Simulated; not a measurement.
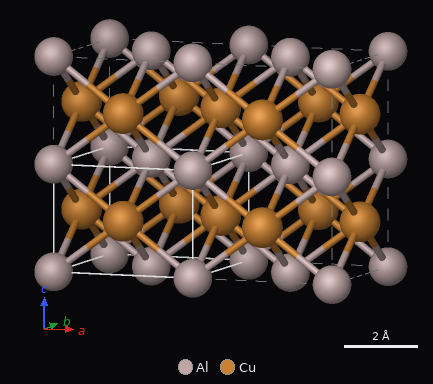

Shown here is a ball-and-stick view of the crystal, taken slightly off an axis. A block of 2×1×2 cells is shown, with one conventional unit cell in solid outline.

AlCu, space group Cmmm (No. 65), a = 4.11 Å, b = 4.37 Å, c = 3.00 Å, α = 90.00°, β = 90.00°, γ = 90.00°.

Computational set-up: unnamed code, DFT r2SCAN, scalar-relativistic, plane waves, PAW, an energy cutoff of 500 eV, k-points about 0.13 Å⁻¹ apart, Gaussian smearing of 0.15 eV, no spin polarisation.

> Does it come out as a metal, or with a gap?

No gap: in this calculation bands cross the Fermi level.

> Under what pressure is the structure?

The computed pressure is -4.3 GPa (stretched: it would shrink). The stress isn't hydrostatic: its largest component is 5.3 GPa in size.

The initial geometry was a structure listed in the Materials Project. The cell was then strained or its atoms displaced on purpose. The program was used for an electronic-structure calculation on it.

At this level of theory the run's own cell isn't at rest (stretched, at -4 GPa), so its distances can differ from those at equilibrium, the more so the softer the solid.

The r2SCAN single point behind this (2 atoms in its input) took 83 s of wall time on one thread of Intel Xeon at 2.5 GHz (Skylake/Cascade Lake), with a peak memory of 0.64 GiB. Launch command: `dft run input.yaml --threads 1 --pin off --max-ram 2560MiB --backend cpu --events-out ev --progress --plain --runs-dir out`. The host was shared, so the time is rough. The program was a development build.
